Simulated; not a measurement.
## Electronic structure of Al₃GaN₄ in real space

```cif
data_structure
_symmetry_space_group_name_H-M 'P 1'
_symmetry_Int_Tables_number 1
_cell_length_a 7.4539
_cell_length_b 7.4590
_cell_length_c 8.0965
_cell_angle_alpha 115.349
_cell_angle_beta 115.328
_cell_angle_gamma 94.048
_cell_volume 349.51
loop_
_atom_site_label
_atom_site_type_symbol
_atom_site_fract_x
_atom_site_fract_y
_atom_site_fract_z
_atom_site_occupancy
Al1 Al 0.29126 0.45856 0.25000 1
Al2 Al 0.54126 0.70856 0.75000 1
Al3 Al 0.79126 0.95856 0.25000 1
Al4 Al 0.04126 0.20856 0.75000 1
Al5 Al 0.20716 0.04219 0.25000 1
Al6 Al 0.45716 0.29219 0.75000 1
Al7 Al 0.70716 0.54219 0.25000 1
Al8 Al 0.95716 0.79219 0.75000 1
Al9 Al 0.58379 0.91527 0.50000 1
Al10 Al 0.83379 0.16527 0.00000 1
Al11 Al 0.08379 0.41527 0.50000 1
Al12 Al 0.33379 0.66527 0.00000 1
Ga1 Ga 0.91719 0.58341 0.00000 1
Ga2 Ga 0.16719 0.83341 0.50000 1
Ga3 Ga 0.41719 0.08341 0.00000 1
Ga4 Ga 0.66719 0.33341 0.50000 1
N1 N 0.36182 0.02809 0.50000 1
N2 N 0.61182 0.27809 0.00000 1
N3 N 0.86182 0.52809 0.50000 1
N4 N 0.11182 0.77809 0.00000 1
N5 N 0.48000 0.64717 0.25000 1
N6 N 0.73000 0.89717 0.75000 1
N7 N 0.98000 0.14717 0.25000 1
N8 N 0.23000 0.39717 0.75000 1
N9 N 0.89147 0.73270 0.25000 1
N10 N 0.14147 0.98270 0.75000 1
N11 N 0.39147 0.23270 0.25000 1
N12 N 0.64147 0.48270 0.75000 1
N13 N 0.02553 0.35081 0.00000 1
N14 N 0.27553 0.60081 0.50000 1
N15 N 0.52553 0.85081 0.00000 1
N16 N 0.77553 0.10081 0.50000 1
```

Space group Pm; a structure from a database of computed crystals, not necessarily the ambient phase.

These are results of DFT PBE, scalar-relativistic, plane waves, PAW, not measurements.

Core electrons are frozen (PAW), and the valence fields are smoothed inside the atomic spheres.

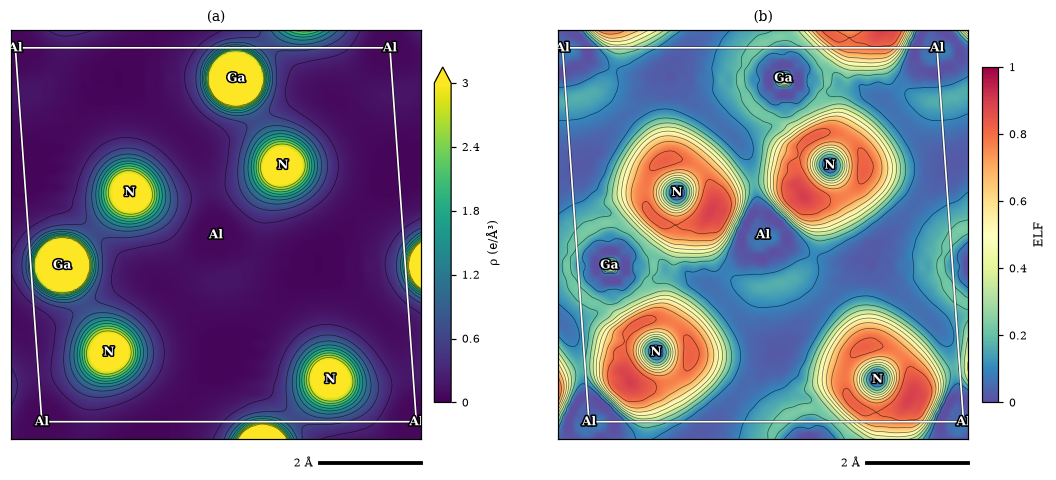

Figure 1. (a) valence electron density; (b) electron localisation function on the (001) plane of the calculation cell.

Interpret the plot.

Answer.
- The plane passes through Al, Ga and N nuclei.
- Al–N (1.92 Å): ρ is about 0.66 e/Å³ halfway; the ELF peaks at about 0.90 between the atoms (a shared but strongly polarised pair).
- Ga–N (1.98 Å): ρ at the midpoint is about 0.69 e/Å³; the ELF peaks at about 0.80 in the valence shell of N, 0.7 Å from its nucleus, and is about 0.45 at the midpoint.
- Between the atoms the lowest density in this plane is 0.03 e/Å³.

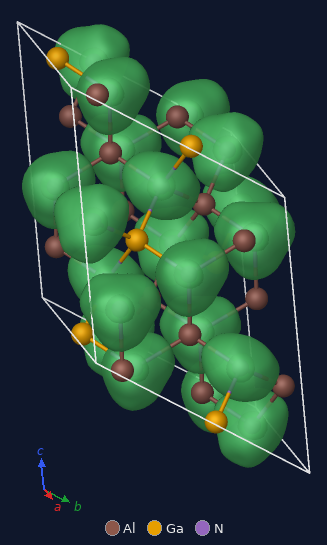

Figure 2. Isosurface of the electron localisation function at 0.65 (green), seen slightly off an axis. Only the valence region is drawn (cores and ρ < 0.01 e/Å³ removed). Sticks mark near contacts.

Where are the electrons localised?

Answer. The ELF exceeds this value in 16 regions on N in which the atom's valence shell and bonds are merged, counted in one cell of 32 atoms. Any copies at cell faces, edges or corners count once.


Al–N (1.89 Å): the ELF peaks at about 0.90 between the atoms: a polar covalent bond. Ga–N (1.95 Å): the ELF peaks at about 0.85 in the valence shell of N, 0.7 Å from its nucleus, and is about 0.45 at the midpoint.

Does the calculation make it a metal, or give it a gap?

Answer. It is gapped, with a Kohn–Sham gap of 4.4 eV on the k-point mesh, an upper bound to the gap of this method.

Time and hardware: a run of the PBE single point behind this (32 atoms in its input) needed 3.3 s of wall time on 4 threads of Intel Xeon Platinum 8488C (Sapphire Rapids), with a peak memory of 0.95 GiB. Command: `dft run input.yaml --threads 4 --pin off --max-ram 10240MiB --backend cpu --events-out ev --progress --plain --runs-dir out`. The host was shared, so the time is rough. The program was a development build.
